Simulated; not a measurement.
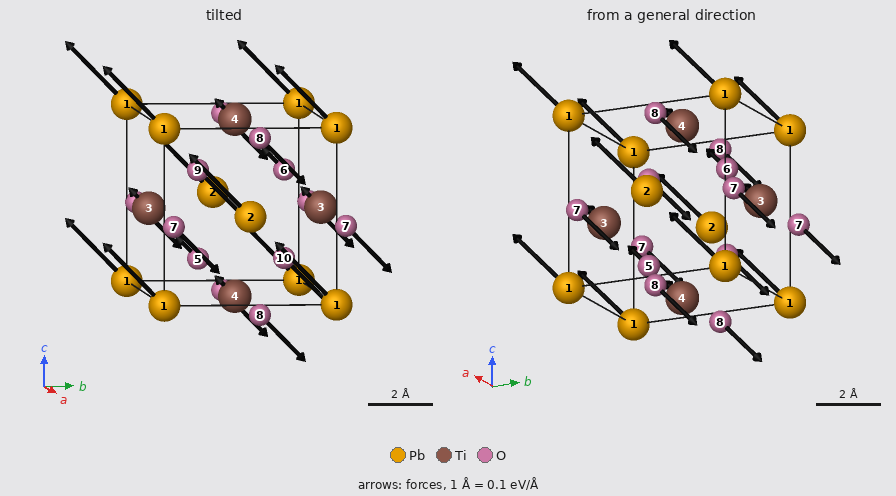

We look at a spheres-only model of the crystal slightly off an axis and from a general direction. The parallelepiped is the cell (the run's own, in a reduced setting). The arrows are the computed forces on the atoms.

System: TiPbO3. Method: DFT, PAW plane waves, r2SCAN+U; an energy cutoff of 500 eV, k-points about 0.37 Å⁻¹ apart, Fermi-Dirac smearing of 0.013 eV, U_eff = 2.19 eV on Ti d, collinear spins.

Would an optimiser stop at this geometry?

Answer. No. The atoms still feel forces of up to about 0.25 eV/Å, far above a usual threshold of 0.01 to 0.03 eV/Å.

Which atom is pushed hardest?

Answer. Pb1 and Pb2, about 0.25 eV/Å.

The structure is a measured structure from the Crystallography Open Database, scaled to 102.4 % of the listed volume; no relaxation was done. It was the input of a calculation with the program.

Time and hardware: the run behind this (10 atoms in its input) took 87 s on 2 threads (processor not recorded). The program was a development build.
